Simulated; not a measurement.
Ca₂ZnN₂ (space group I4/mmm, No. 139). Coordinates: the geometry relaxed with the program, DFT, PBEsol, plane waves, PAW.

```cif
data_structure
_symmetry_space_group_name_H-M 'I4/mmm'
_symmetry_Int_Tables_number 139
_cell_length_a 3.5450
_cell_length_b 3.5450
_cell_length_c 12.4324
_cell_angle_alpha 90.000
_cell_angle_beta 90.000
_cell_angle_gamma 90.000
_cell_volume 156.24
loop_
_atom_site_label
_atom_site_type_symbol
_atom_site_symmetry_multiplicity
_atom_site_Wyckoff_symbol
_atom_site_fract_x
_atom_site_fract_y
_atom_site_fract_z
_atom_site_occupancy
Ca1 Ca 4 e 0.00000 0.00000 0.33696 1
Zn1 Zn 2 a 0.00000 0.00000 0.00000 1
N1 N 4 e 0.00000 0.00000 0.14621 1
```

Bonds are taken as Ca–N below 2.8 Å and N–Zn below 2 Å. Atoms with one bond or none are removed and atoms with two bonds are replaced by edges, until no such atom is left.

Derive the underlying net.

The result is a binodal (5,6)-connected, three-periodic net: Ca is a 5-connected node; N is a 6-connected node, in the ratio 1:1. Zn becomes part of the edges. It is a single net, without interpenetration.

```csv
node,links,point symbol,coordination sequence
Ca,5,4⁸·6²,5 17 38 61 97 146 185 245 326 377
N,6,4⁸·6⁶·8,6 17 36 65 98 138 194 249 308 393
```

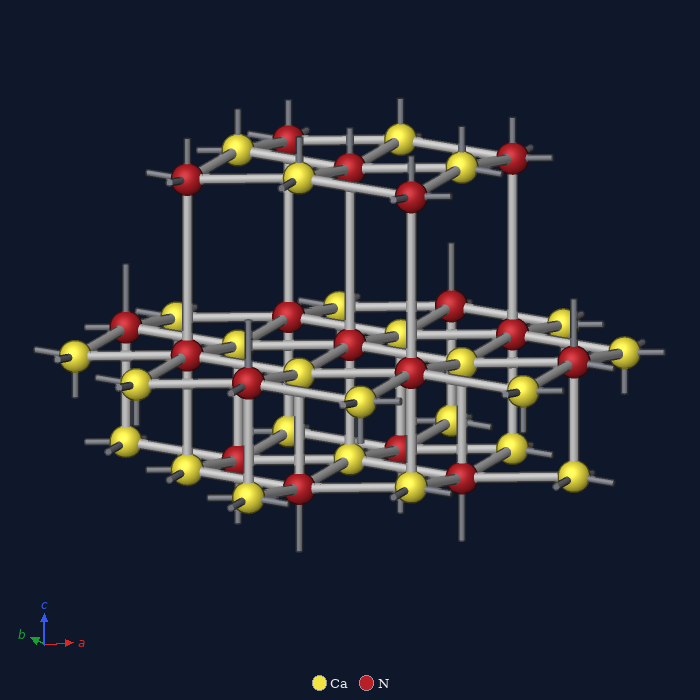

Nodes are coloured by element. Short stubs are edges that leave the cut-out.

The PBEsol relaxation behind this (5 atoms in its input) took 39 s on 2 threads of AMD EPYC 7R13 (Zen 3). Launch command: `dft run input.yaml --threads 2 --pin off --max-ram 29491MiB --backend cpu --events-out ev --progress --plain --runs-dir out`. The host was shared, and the program was a development build.
